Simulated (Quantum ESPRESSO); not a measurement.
# Energy of MnS along an even scaling of the cell

System: MnS (P6₃mc, 4 atoms in the cell).
Method: Kohn-Sham DFT of a periodic cell, LDA, GBRV 1.5 LDA, spin-polarised (Quantum ESPRESSO 7.5).

The 7 runs differ only in the geometry, by an even scaling of the cell at fixed fractional positions. The structure derives from a Materials Project entry.

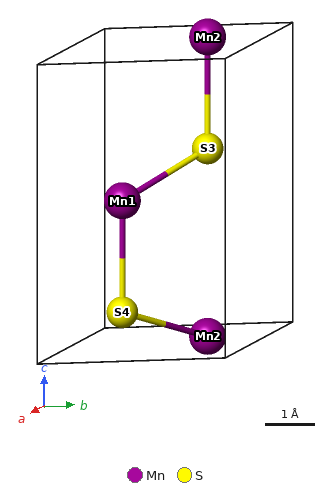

Figure 1. The structure of run 4 (ball-and-stick view of the cell of the calculation, seen slightly off an axis; atoms are numbered from 1 in the order of the input). An atom can appear more than once, as a periodic image.

## Input of run 4
```
&CONTROL
  calculation = 'scf'
  prefix = 'pwscf'
  outdir = './tmp'
  pseudo_dir = './pseudo'
  tprnfor = .true.
  tstress = .true.
  disk_io = 'nowf'
/
&SYSTEM
  ibrav = 0
  nat = 4
  ntyp = 2
  ecutwfc = 45
  ecutrho = 360
  nbnd = 33
  occupations = 'smearing'
  smearing = 'fd'
  degauss = 0.00367493
  nspin = 2
  starting_magnetization(1) = 0.2667
  starting_magnetization(2) = 0
/
&ELECTRONS
  conv_thr = 8d-10
  electron_maxstep = 120
  mixing_beta = 0.3
/
ATOMIC_SPECIES
Mn    54.9380 mn_lda_v1.5.uspp.F.UPF
S     32.0600 s_lda_v1.4.uspp.F.UPF
CELL_PARAMETERS angstrom
   3.9535769233    0.0000000000    0.0000000000
  -1.9767884617    3.4238980514    0.0000000000
   0.0000000000    0.0000000000    6.3425288600
ATOMIC_POSITIONS crystal
Mn     0.6666666667    0.3333333333    0.4988446700
Mn     0.3333333333    0.6666666667    0.9988446700
S      0.3333333333    0.6666666667    0.6261543000
S      0.6666666667    0.3333333333    0.1261543000
K_POINTS automatic
8 8 4 0 0 0
```

Command:
```bash
OMP_NUM_THREADS=1 mpirun -n 2 pw.x -nk 2 -in pw.in > pw.out
```

Lattice vectors (Å) and fractional positions of run 4:
```
   3.953577    0.000000    0.000000
  -1.976788    3.423898    0.000000
   0.000000    0.000000    6.342529
Mn  0.666667  0.333333  0.498845
Mn  0.333333  0.666667  0.998845
S   0.333333  0.666667  0.626154
S   0.666667  0.333333  0.126154
```

Run 5 differs from it as follows:
```diff
-   3.9535769233    0.0000000000    0.0000000000
-  -1.9767884617    3.4238980514    0.0000000000
-   0.0000000000    0.0000000000    6.3425288600
+   3.9797603150    0.0000000000    0.0000000000
+  -1.9898801575    3.4465735338    0.0000000000
+   0.0000000000    0.0000000000    6.3845335865
```

## Results, with one run withheld

```csv
run,volume per atom (Å³),"free energy per atom, from the lowest run given (meV)",pressure (GPa)
1,20.176,0.00,−2.53
2,20.606,7.01,−2.93
3,21.035,15.14,−3.44
4,21.464,24.90,−4.11
5,21.893,?,?
6,22.323,49.98,−5.52
7,22.752,65.39,−6.23
```

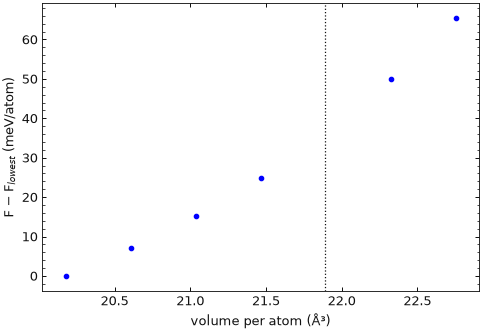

Figure 2. Free energy per atom of the runs given; the dotted line marks run 5.

Estimate the energy of run 5 from the others.

A cubic polynomial in V^(−2/3) (the Birch–Murnaghan form), fitted to the 6 runs given, misses them by at most 0.05 meV per atom. With x = V^(−2/3) − 0.12989 Å⁻², it reads F = 22.45 − 5866.3 x + 3.4146e+05 x² − 1.1997e+07 x³ (meV per atom). At run 5 it gives 36.46 meV per atom, and the run itself gives 36.48. The slope of the fit gives a pressure −dF/dV of −4.66 GPa there, and the run prints −4.80 GPa. The two needn't agree exactly: the fit is approximate, and the printed stress carries an error of its own. The fit has no minimum inside this range.

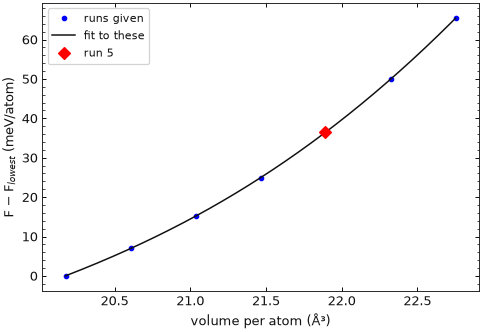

Figure 3. The fit and the withheld run.

## Some lines of the output (run 5)
```
[...]
     total energy              =    -470.59623201 Ry
     total energy              =    -470.59752869 Ry
     total energy              =    -470.59771903 Ry
     total energy              =    -470.59773738 Ry
     total energy              =    -470.59774624 Ry
     total energy              =    -470.59774832 Ry
     total energy              =    -470.59774848 Ry
     total energy              =    -470.59774859 Ry
     total energy              =    -470.59774860 Ry
     the Fermi energy is     7.0877 ev
!    total energy              =    -470.59774860 Ry
     The total energy is F=E-TS. E is the sum of the following terms:
     Computing stress (Cartesian axis) and pressure
          total   stress  (Ry/bohr**3)                   (kbar)     P=      -47.98
```

Notes on the run: negative rho.

Cost: 7 timed runs behind this (LDA single point; inputs of 4 atoms) needed 64 to 92 s of wall time each (median 71 s), on 2 MPI ranks of Arm Neoverse V1. The hosts were shared with other jobs.
